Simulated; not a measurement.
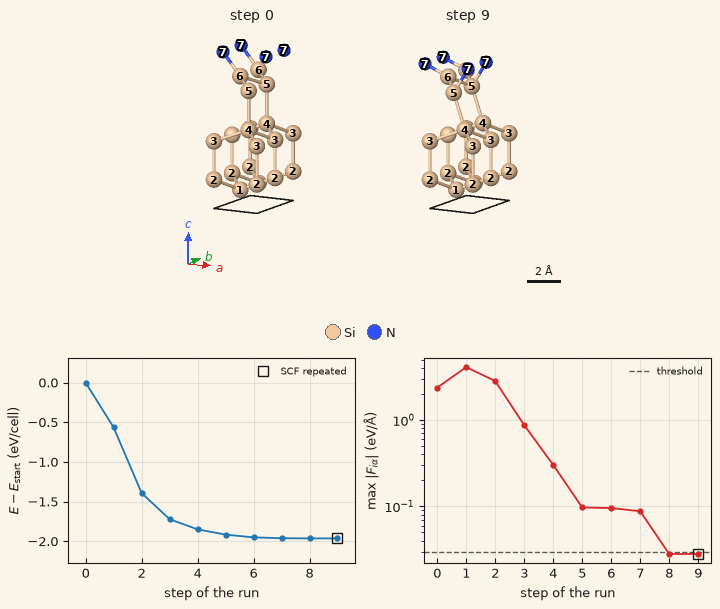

First and last geometry of a constrained relaxation of a slab of composition Si$_{6}$N (cut from the Fd-3m phase), with the history of the run. A ball-and-stick model of the 1 × 2 repeat of the cell, outlined in the plane, without the vacuum, seen slightly off an axis.

Case: N put at a bridge Si-Si site. The slab is the (1 1 1) face of Si with N on it. 3 atoms are held fixed.

Theory: DFT PBEsol, scalar-relativistic, plane waves, PAW. (plane-wave cutoff 420 eV; k-point mesh 9 × 9 × 1; occupations gaussian; smearing width 0.05 eV; collinear spin; dipole correction; atoms relaxed in a fixed cell; force threshold 0.03 eV/Å; at most 70 steps)

### Did the run converge, and what did it change?

It converged. Over 8 accepted moves (9 points after the start) the energy falls by 1.963 eV per cell of the calculation. Largest force component left free by the constraints: 2.4 eV/Å at the start, 0.028 eV/Å at the end. 1 step only repeated the SCF at the same geometry. The atom that moves furthest is N7 (1.17 Å at 49° to the normal (−c side)). By element the largest moves are N 1.17 Å, Si 0.71 Å. The cell stays as it was. Among the contacts that change: Si5–N7 2.405 → 1.763 Å, Si5–Si6 2.318 → 2.516 Å, Si6–N7 1.833 → 1.665 Å, Si4–Si5 2.412 → 2.352 Å. New near contacts form: Si5–N7 (2.41 → 1.76 Å). Among the angles between lasting bonds that change: Si3–Si4–Si5 109.0° → 92.2°, Si4–Si5–Si6 106.9° → 90.2°, Si4–Si5–Si6 106.9° → 116.3°. Cost: 12 min on 1 thread of Intel(R) Xeon(R) Processor @ 2.70GHz, on a shared host, peak memory 0.74 GiB.

Limits of the set-up: the periodic images lie only 3.8 Å apart, so the values are limited by the cell's size.
